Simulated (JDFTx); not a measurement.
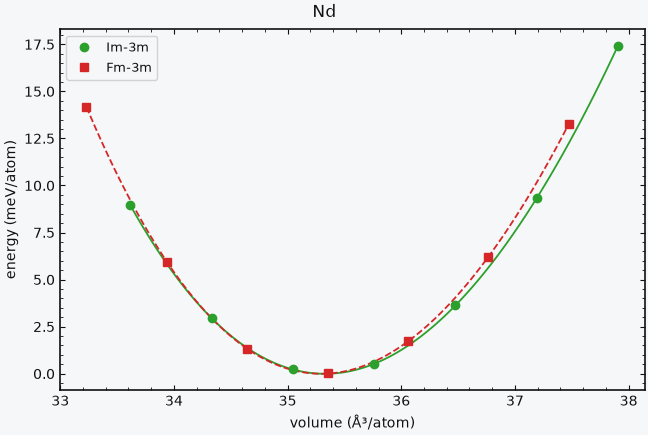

Plotted: energy against volume, with one curve for each structure, for Nd. Each energy curve has its own zero, so the curves don't rank the structures.

Method: plane-wave DFT, no spin polarisation; energies at scaled volumes of the given cell, shape and fractions fixed, counted from the fit's minimum, third-order Birch-Murnaghan fit (JDFTx 1.7.0 (patched build)). Level: PBE.

- k mesh: 9×9×9
- occupations: Fermi–Dirac
- smearing width: 0.05 eV
- potentials: PseudoDojo SR PBE 0.4 3plus
- wave cutoff: 680.3 eV
- density cutoff: 2721 eV

Question: Order the curves by fitted bulk modulus, smallest first.

Answer: Im-3m 32.5, Fm-3m 34.5 GPa.

Caveats: f electrons in core; spin polarisation left out, magnetic elements.
